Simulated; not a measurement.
# AgI (Iodargyrite) (P6_3mc): notebook

One crystal, AgI (Iodargyrite), is run at these levels: LDA; tasks: single point, equation of state.

Program: an electronic-structure code. These are calculated values, not measurements. Logs are shortened: lines on timing, memory, paths and dates and some standing lists are left out, and cuts for length are marked.

**1. The structure**

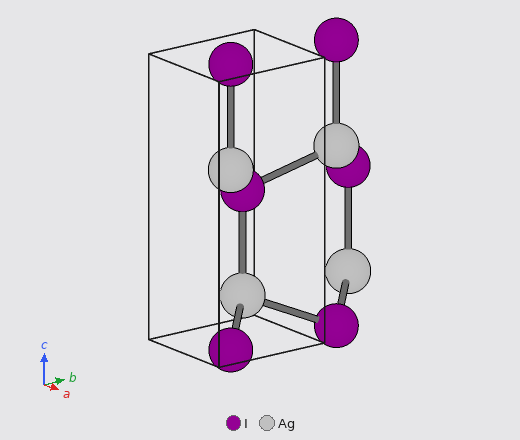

The structure, seen slightly off an axis (iodine purple, silver light grey).

**2. Single point, LDA, 32.24 Å³/atom (volume scaled by 0.94)**

input.yaml

```yaml
crystal:
  lattice:
    - [4.496300239, 0.0, 0.0]
    - [-2.2481501195, 3.89391023, 0.0]
    - [0.0, 0.0, 7.3664875375]
  atoms:
    - { symbol: I, position: [0.3333333333, 0.6666666667, 0.5] }
    - { symbol: I, position: [0.6666666667, 0.3333333333, 0.0] }
    - { symbol: Ag, position: [0.3333333333, 0.6666666667, 0.13] }
    - { symbol: Ag, position: [0.6666666667, 0.3333333333, 0.63] }
kpoints:
  mp_grid: { grid: [7, 7, 4] }
scf:
  occupations: { method: fermi_dirac, width: 0.05 }
hamiltonian:
  xc: lda
  pseudopotentials: { kind: all_electron, lapw: { basis_error: 0.002 } }
output:
  forces: true
  stress: true
  eigenvalues: true
```

Potentials or basis: all-electron LAPW, scalar-relativistic.

Command:

```
> dft run input.yaml --threads 2 --pin off --max-ram 6144MiB --backend cpu --events-out ev --progress --plain --runs-dir out
```

Standard output:

```text
Warning: RAYON_NUM_THREADS=2 ignored (pool sized by the plan → 2); use --threads N
LAPW: plane waves up to 8.078 Å⁻¹, error target 2.0e-3 eV per atom; small_component_spin mean_spin; Ag in spheres of 1.378 Å, 19 of its electrons in bands, Dirac shells []; I in spheres of 1.348 Å, 25 of its electrons in bands, Dirac shells [] (how accurate: hamiltonian.pseudopotentials.lapw.basis_error, Limitations)
Engine: dft, aarch64-unknown-linux-gnu
Pseudopotentials: kind: all_electron
Pseudopotential: I, LAPW, valence charge 25, lapw/all_electron/scalar/gaussian/I, Koelling and Harmon's equation, gaussian nucleus
Pseudopotential: Ag, LAPW, valence charge 19, lapw/all_electron/scalar/gaussian/Ag, Koelling and Harmon's equation, gaussian nucleus
Functional definition: SPW92
  exchange = slater_x
  correlation = pw_c
Crystal: 4 atoms, lattice volume = 128.974 Å³
Basis set: ecut = 248.59037693646675 eV, 1129 PW (Γ), exchange–correlation at level 2
Bands: 53, of which v1, the nominal top of the filled ones, is band 44 counted from 1 (43 counted from 0)
Symmetry: 12 space group operations
Space group: P63mc (ITA 186), of the structure as read, at distance tolerance 5.1e-5 Å
k-points: 24 of 196 (time reversal used)
Non-local potential: I, projectors of the file, none
Non-local potential: Ag, projectors of the file, none
Initial density: superposition of atomic densities (chi_scale 0.1, normalization cell, long waves kept (reshape's long-wave potential 0.00 eV rms))
Initial wavefunctions: plane waves of lowest kinetic energy (no species holds an atomic orbital)
Functional: x = slater, c = lda
iter 1 solved again at ethr=2.40e-4 eV; its pass at ethr=1.00e-1 eV (dr2=2.11e-1 eV) is discarded
SCF iter   1: F=—  HF=-676018.920739 eV  |F-HF|=—  |Δ(HF+E_count)|=         —  Δρ=1.20e-2  dr2=2.15e-1  ethr=2.40e-4  ⟨swp⟩=3.2  Hψ=8478  notcnv=0
preconditioner: auto → Resta (q_TF=auto, 2.560 Å⁻¹)  ε∞=5.0  [insulator: Δε(μ)=0.920 eV  Ē_g=9.853 eV  σ=0.050 eV  W_gap=1.00  n_scr=36 (ndim 8)  ℏωp=19.6 eV  f_vac=0.231  D(μ)=0.00/eV (n_scr^D=0)  ε∞_Penn≈5.0]
SCF iter   2: F=—  HF=-676018.744767 eV  |F-HF|=—  |Δ(HF+E_count)|=   1.76e-1  Δρ=5.15e-3  dr2=3.65e-2  ethr=2.40e-4  ⟨swp⟩=3.0  Hψ=4174  notcnv=0
SCF iter   3: F=—  HF=-676018.696030 eV  |F-HF|=—  |Δ(HF+E_count)|=   4.87e-2  Δρ=4.36e-3  dr2=2.72e-2  ethr=4.15e-5  ⟨swp⟩=3.0  Hψ=3791  notcnv=0
iter 4 solved again at ethr=2.66e-6 eV; its pass at ethr=3.10e-5 eV (dr2=2.34e-3 eV) is discarded
SCF iter   4: F=—  HF=-676018.688358 eV  |F-HF|=—  |Δ(HF+E_count)|=   7.67e-3  Δρ=1.14e-3  dr2=2.34e-3  ethr=2.66e-6  ⟨swp⟩=2.0  Hψ=6240  notcnv=0
SCF iter   5: F=—  HF=-676018.688119 eV  |F-HF|=—  |Δ(HF+E_count)|=   2.39e-4  Δρ=2.17e-4  dr2=1.46e-4  ethr=2.65e-6  ⟨swp⟩=2.0  Hψ=3648  notcnv=0
SCF iter   6: F=—  HF=-676018.688099 eV  |F-HF|=—  |Δ(HF+E_count)|=   2.06e-5  Δρ=1.06e-4  dr2=2.17e-5  ethr=1.66e-7  ⟨swp⟩=2.0  Hψ=3648  notcnv=0
SCF iter   7: F=—  HF=-676018.688110 eV  |F-HF|=—  |Δ(HF+E_count)|=   1.16e-5  Δρ=3.98e-5  dr2=3.99e-6  ethr=2.47e-8  ⟨swp⟩=2.0  Hψ=3649  notcnv=0
SCF iter   8: F=—  HF=-676018.688114 eV  |F-HF|=—  |Δ(HF+E_count)|=   3.36e-6  Δρ=8.25e-6  dr2=2.12e-7  ethr=4.54e-9  ⟨swp⟩=3.0  Hψ=3744  notcnv=0
SCF iter   9: F=-676018.688114 eV  HF=-676018.688114 eV  |F-HF|=7.92e-9  |Δ(HF+E_count)|=   1.02e-7  Δρ=3.08e-6  dr2=2.26e-8  ethr=2.41e-10  ⟨swp⟩=3.0  Hψ=3723  notcnv=0
SCF 1 converged in 9 iterations: F = -676018.688114 eV  dr2 = 2.26e-8
SCF converged after 9 iterations
Free energy (F): -676018.688114 eV
Harris-Foulkes:  -676018.688114 eV  (|F-HF|=7.92e-9)
Internal energy: -676018.688113 eV  (E = F + TS)
E sigma→0 (E₀):  -676018.688114 eV
Entropy (-TS):   -0.000000 eV (-0.000 meV/atom)
Fermi energy:    9.362489 eV
--- Per-component energies (eV) ---
  E_band       = -3454.226082
  E_kinetic    = 711584.542866
  E_xc         = -17429.038071
  E_electrostatic = -1370174.192909  (all electrons and nuclei)
  E_smearing   = -0.000000  (= −TS)
  E_closure    = 0.000000  (closes the sum)
  E_atoms      = -676006.475339  (free atoms, spherical and without spin; not in F)
  Σ components = -676018.688114   (vs F -676018.688114, Δ=0.00e0)
  Basis errors (estimates in eV, not in F): energy 8.1e-4 per atom: plane waves 7.7e-4 (4.6e-4 summed), levels above the bands 7.5e-69, relativity 7.8e-9, radial functions 3.7e-5, core shells 1.8e-6; eigenvalues (radial functions only) 1.5e-6; not estimated: angular momenta, meshes, grids; target (lapw.basis_error) 2.0e-3; muffin-tin radii Ag 1.378 Å, I 1.348 Å
--- Forces (eV/Å), atoms counted from 1 ---
  atom   1  I     -0.00000000     0.00000000     0.09867451
  atom   2  I      0.00000000    -0.00000000     0.09867451
  atom   3  Ag    -0.00000000     0.00000000    -0.09867953
  atom   4  Ag    -0.00000000    -0.00000000    -0.09867953
  max |Σ_I F_I| component: 1.00e-5 eV/Å
--- Stress (GPa, compression-positive) ---
       -0.547458       0.000000       0.000000
        0.000000      -0.547458       0.000000
        0.000000       0.000000       0.138564
  P = ⅓ Tr σ = -0.3188 GPa (-3.188 kbar)
--- Band table (eV; the first three rows and the last of 24) ---
  k-point 0: bands = ["-165.9008", "-165.9008", "-113.0975", "-113.0975", "-113.0916", "-113.0916", "-113.0916", "-113.0916", "-81.8707", "-81.8707", "-45.4644", "-45.4642", "-45.4550", "-45.4550", "-45.4550", "-45.4550", "-36.1801", "-36.1796", "-36.1751", "-36.1751", "-36.1750", "-36.1750", "-36.1691", "-36.1691", "-36.1689", "-36.1689", "-4.4708", "-4.1196", "4.1292", "4.1348", "4.2121", "4.2121", "4.3874", "4.3874", "5.3490", "5.3490", "5.4534", "5.4534", "5.5455", "7.9350", "7.9350", "8.7357", "8.7852", "8.7852", "9.8820", "11.2303", "14.3530", "14.3530", "14.4904", "15.3521", "15.3521", "16.0437", "17.3133"]
  k-point 1: bands = ["-165.9008", "-165.9008", "-113.0975", "-113.0975", "-113.0916", "-113.0916", "-113.0916", "-113.0916", "-81.8707", "-81.8707", "-45.4643", "-45.4642", "-45.4550", "-45.4550", "-45.4550", "-45.4550", "-36.1800", "-36.1797", "-36.1751", "-36.1751", "-36.1751", "-36.1751", "-36.1690", "-36.1690", "-36.1690", "-36.1690", "-4.4218", "-4.1736", "4.0531", "4.0823", "4.2314", "4.2314", "4.3543", "4.3543", "5.3694", "5.3694", "5.4445", "5.4445", "5.9612", "7.9630", "8.0512", "8.0512", "8.6511", "8.6511", "10.6363", "11.2799", "14.1309", "14.4318", "14.4318", "15.1088", "15.1088", "15.3619", "17.3387"]
  k-point 2: bands = ["-165.9008", "-165.9008", "-113.0975", "-113.0975", "-113.0916", "-113.0916", "-113.0916", "-113.0916", "-81.8707", "-81.8707", "-45.4643", "-45.4643", "-45.4550", "-45.4550", "-45.4550", "-45.4550", "-36.1799", "-36.1799", "-36.1751", "-36.1751", "-36.1751", "-36.1751", "-36.1690", "-36.1690", "-36.1690", "-36.1690", "-4.3002", "-4.3002", "4.0154", "4.0154", "4.2862", "4.2862", "4.2862", "4.2862", "5.4125", "5.4125", "5.4125", "5.4125", "6.8844", "6.8844", "8.3424", "8.3424", "8.3424", "8.3424", "11.2675", "11.2675", "14.2840", "14.2840", "14.6989", "14.6989", "14.6989", "14.6989", "17.7970"]
  k-point 23: bands = ["-165.9008", "-165.9008", "-113.0975", "-113.0975", "-113.0916", "-113.0916", "-113.0916", "-113.0916", "-81.8707", "-81.8707", "-45.4643", "-45.4643", "-45.4552", "-45.4552", "-45.4551", "-45.4551", "-36.1798", "-36.1798", "-36.1753", "-36.1753", "-36.1751", "-36.1751", "-36.1690", "-36.1690", "-36.1689", "-36.1689", "-4.0458", "-4.0458", "4.0626", "4.0626", "4.3579", "4.3579", "4.6163", "4.6163", "5.3712", "5.3712", "5.5917", "5.5917", "5.8001", "5.8001", "6.7168", "6.7168", "7.4952", "7.4952", "12.5219", "12.5219", "14.1488", "14.1488", "14.6652", "14.6652", "16.2800", "16.2800", "17.9129"]
```

Wall time 33 s (2 threads of Arm Neoverse V2, shared host); peak memory 0.48 GiB.

Results:

```
Free energy            : -676018.6881 eV
Pressure               : -0.3 GPa
Largest force          : 0.099 eV/Å
Band gap on the k mesh : 1.10 eV, direct
```

Caveat: spin-orbit coupling is left out, which moves the levels of the heavy elements.

**3. Single point, LDA, 32.93 Å³/atom (volume scaled by 0.96)**

Changes to input.yaml since step 2:

```diff
@@ -2,5 +2,5 @@
   lattice:
-    - [4.496300239, 0.0, 0.0]
-    - [-2.2481501195, 3.89391023, 0.0]
-    - [0.0, 0.0, 7.3664875375]
+    - [4.5279653685, 0.0, 0.0]
+    - [-2.2639826842, 3.9213330366, 0.0]
+    - [0.0, 0.0, 7.4183659196]
   atoms:
```

Potentials or basis: all-electron LAPW, scalar-relativistic.

Command:

```
> dft run input.yaml --threads 2 --pin off --max-ram 6144MiB --backend cpu --events-out ev --progress --plain --runs-dir out
```

Wall time 30 s (2 threads of Arm Neoverse V2, shared host); peak memory 0.48 GiB.

It converged, with:

- Free energy: -676018.6757 eV
- Pressure: -1.1 GPa
- Largest force: 0.091 eV/Å
- Band gap on the k mesh: 1.09 eV, direct

Caveat: spin-orbit coupling is left out, which moves the levels of the heavy elements.

**4. Single point, LDA, 33.62 Å³/atom (volume scaled by 0.98)**

Changes to input.yaml since step 3:

```diff
@@ -2,5 +2,5 @@
   lattice:
-    - [4.5279653685, 0.0, 0.0]
-    - [-2.2639826842, 3.9213330366, 0.0]
-    - [0.0, 0.0, 7.4183659196]
+    - [4.5591937027, 0.0, 0.0]
+    - [-2.2795968513, 3.9483775673, 0.0]
+    - [0.0, 0.0, 7.4695286806]
   atoms:
```

Command:

```
> dft run input.yaml --threads 2 --pin off --max-ram 6144MiB --backend cpu --events-out ev --progress --plain --runs-dir out
```

Run time: 32 s. Hardware: 2 threads of Arm Neoverse V2, shared host; peak memory 0.47 GiB.

Results (log left out):

| Quantity | Value |
| --- | --- |
| Free energy | -676018.6507 eV |
| Pressure | -1.8 GPa |
| Largest force | 0.084 eV/Å |
| Band gap on the k mesh | 1.09 eV, direct |

Caveat: spin-orbit coupling is left out, which moves the levels of the heavy elements.

**5. Single point, LDA, 34.30 Å³/atom**

Changes to input.yaml since step 4:

```diff
@@ -2,5 +2,5 @@
   lattice:
-    - [4.5591937027, 0.0, 0.0]
-    - [-2.2795968513, 3.9483775673, 0.0]
-    - [0.0, 0.0, 7.4695286806]
+    - [4.59, 0.0, 0.0]
+    - [-2.295, 3.9750566034, 0.0]
+    - [0.0, 0.0, 7.52]
   atoms:
```

Command:

```
> dft run input.yaml --threads 2 --pin off --max-ram 6144MiB --backend cpu --events-out ev --progress --plain --runs-dir out
```

Run time: 31 s. Hardware: 2 threads of Arm Neoverse V2, shared host; peak memory 0.48 GiB.

Results (log left out):

```
Free energy            : -676018.6147 eV
Pressure               : -2.4 GPa
Largest force          : 0.077 eV/Å
Band gap on the k mesh : 1.09 eV, direct
```

Caveat: spin-orbit coupling is left out, which moves the levels of the heavy elements.

**6. Single point, LDA, 34.99 Å³/atom (volume scaled by 1.02)**

Changes to input.yaml since step 5:

```diff
@@ -2,5 +2,5 @@
   lattice:
-    - [4.59, 0.0, 0.0]
-    - [-2.295, 3.9750566034, 0.0]
-    - [0.0, 0.0, 7.52]
+    - [4.6203982369, 0.0, 0.0]
+    - [-2.3101991184, 4.0013822488, 0.0]
+    - [0.0, 0.0, 7.5698027759]
   atoms:
```

Potentials or basis: all-electron LAPW, scalar-relativistic.

Command:

```
> dft run input.yaml --threads 2 --pin off --max-ram 6144MiB --backend cpu --events-out ev --progress --plain --runs-dir out
```

Run time: 30 s. Hardware: 2 threads of Arm Neoverse V2, shared host; peak memory 0.48 GiB.

The run converged. Its results:

* Free energy: -676018.5692 eV
* Pressure: -2.9 GPa
* Largest force: 0.070 eV/Å
* Band gap on the k mesh: 1.09 eV, direct

Caveat: spin-orbit coupling is left out, which moves the levels of the heavy elements.

**7. Single point, LDA, 35.67 Å³/atom (volume scaled by 1.04)**

Changes to input.yaml since step 6:

```diff
@@ -2,5 +2,5 @@
   lattice:
-    - [4.6203982369, 0.0, 0.0]
-    - [-2.3101991184, 4.0013822488, 0.0]
-    - [0.0, 0.0, 7.5698027759]
+    - [4.6504016635, 0.0, 0.0]
+    - [-2.3252008318, 4.0273659785, 0.0]
+    - [0.0, 0.0, 7.6189587167]
   atoms:
```

Command:

```
> dft run input.yaml --threads 2 --pin off --max-ram 6144MiB --backend cpu --events-out ev --progress --plain --runs-dir out
```

Wall time 31 s (2 threads of Arm Neoverse V2, shared host); peak memory 0.47 GiB.

The run converged. Its results:

| Item | Value |
| --- | --- |
| Free energy | -676018.5153 eV |
| Pressure | -3.4 GPa |
| Largest force | 0.064 eV/Å |
| Band gap on the k mesh | 1.09 eV, direct |

Caveat: spin-orbit coupling is left out, which moves the levels of the heavy elements.

**8. Single point, LDA, 36.36 Å³/atom (volume scaled by 1.06)**

Changes to input.yaml since step 7:

```diff
@@ -2,5 +2,5 @@
   lattice:
-    - [4.6504016635, 0.0, 0.0]
-    - [-2.3252008318, 4.0273659785, 0.0]
-    - [0.0, 0.0, 7.6189587167]
+    - [4.6800228549, 0.0, 0.0]
+    - [-2.3400114275, 4.0530186827, 0.0]
+    - [0.0, 0.0, 7.6674884246]
   atoms:
```

Command:

```
> dft run input.yaml --threads 2 --pin off --max-ram 6144MiB --backend cpu --events-out ev --progress --plain --runs-dir out
```

Wall time 30 s (2 threads of Arm Neoverse V2, shared host); peak memory 0.47 GiB.

Results (log left out):

```
Free energy            : -676018.4543 eV
Pressure               : -3.8 GPa
Largest force          : 0.059 eV/Å
Band gap on the k mesh : 1.09 eV, direct
```

Caveat: spin-orbit coupling is left out, which moves the levels of the heavy elements.

**9. Equation of state, LDA**

Potentials or basis: all-electron LAPW, scalar-relativistic.

No new run: the results of the series are fitted here.

Results:

| Quantity | Value |
| --- | --- |
| Equilibrium volume | 31.98 Å³/atom (rough: see the caveat) |
| Bulk modulus at fixed shape and positions | 41 GPa (rough) |

Energy against volume, from the lowest point:
| volume (Å³/atom) | energy (meV/atom) |
| --- | --- |
| 32.243 | 0.00 |
| 32.929 | 3.11 |
| 33.616 | 9.36 |
| 34.302 | 18.35 |
| 34.988 | 29.73 |
| 35.674 | 43.19 |
| 36.360 | 58.46 |

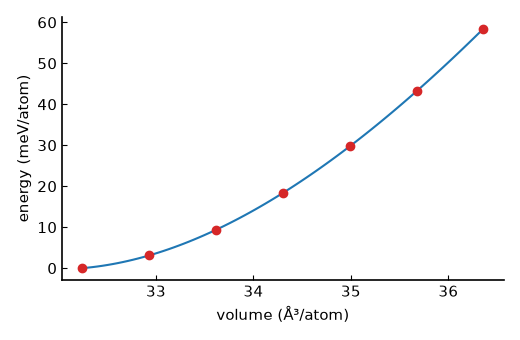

E(V) and its fit.

Caveat: the minimum lies outside the volumes run; the cell was scaled at fixed shape and fractional positions, which overstates the stiffness of a crystal with free parameters, most of all of layers and chains. The run has no spin-orbit coupling, so splittings on I are missing.
